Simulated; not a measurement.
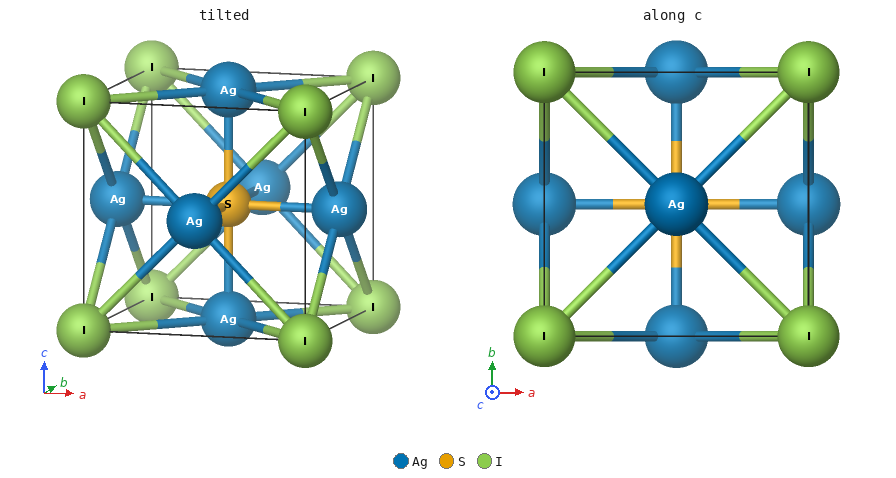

An orthographic ball-and-stick view of the structure, slightly off an axis and along the c axis. The conventional unit cell is drawn as a box.

Ag$_{3}$SI, cubic antiperovskite, space group Pm-3m (No. 221), a = 4.960 Å, b = 4.960 Å, c = 4.960 Å, α = 90.00°, β = 90.00°, γ = 90.00°. The structure was taken from a structure as deposited in the Crystallography Open Database. Earlier steps of the study may have refined or changed the cell and positions. The program was used for an electronic-structure calculation on it.

This one geometry was computed with an electronic-structure code (DFT, plane waves, PAW) at six levels of theory: LC-wPBE, PBE0, PBE, r2SCAN, LDA and HSE06. It was relaxed beforehand with r2SCAN.

Which level gives the highest pressure at this volume, and what does that say about its equilibrium volume?

Highest: PBE0 (0.8 GPa), PBE (0.9 GPa) and HSE06 (0.9 GPa), which points to the largest equilibrium volume. Lowest, with the smallest volume: LDA (-5.1 GPa). Levels within 0.5 GPa of each other can't be told apart.

How does the band gap change with the level of theory?

LDA: a gap of 0.50 eV, indirect; PBE: a gap of 0.67 eV, indirect; r2SCAN: a gap of 1.16 eV, indirect; HSE06: a gap of 1.70 eV, indirect; PBE0: a gap of 2.35 eV, indirect; LC-wPBE: a gap of 6.56 eV, indirect.

Collect the results in a table.

| level | cutoff (eV) | k-mesh of the run's cell | gap (eV) | pressure (GPa) |
| --- | --- | --- | --- | --- |
| LC-wPBE | 420 | 4×4×4 | 6.56 | -0.4 |
| PBE0 | 420 | 4×4×4 | 2.35 | 0.8 |
| PBE | 420 | 6×6×6 | 0.67 | 0.9 |
| r2SCAN | 500 | 6×6×6 | 1.16 | 0.0 |
| LDA | 420 | 6×6×6 | 0.50 | -5.1 |
| HSE06 | 420 | 4×4×4 | 1.70 | 0.9 |

Gaps are taken on the k-mesh, the band path or extra points of each run.

Wall time of the runs with 5 atoms in the input: LDA single point, 3.2 s on 2 threads; r2SCAN single point, 6.5 s on 2 threads; PBE band structure, 6.6 s on 2 threads; PBE0 single point, 44 s on one NVIDIA H100 GPU, with 2 threads; HSE06 single point, 66 s on one NVIDIA H100 GPU, with 2 threads; LC-wPBE single point, 82 s on one NVIDIA H100 GPU, with 2 threads. They ran on 2 threads of AMD EPYC 7R13 (Zen 3), plus one NVIDIA H100 GPU for 3 of the runs. This isn't a like-for-like benchmark. The hosts were shared with other jobs. The program was a development build.
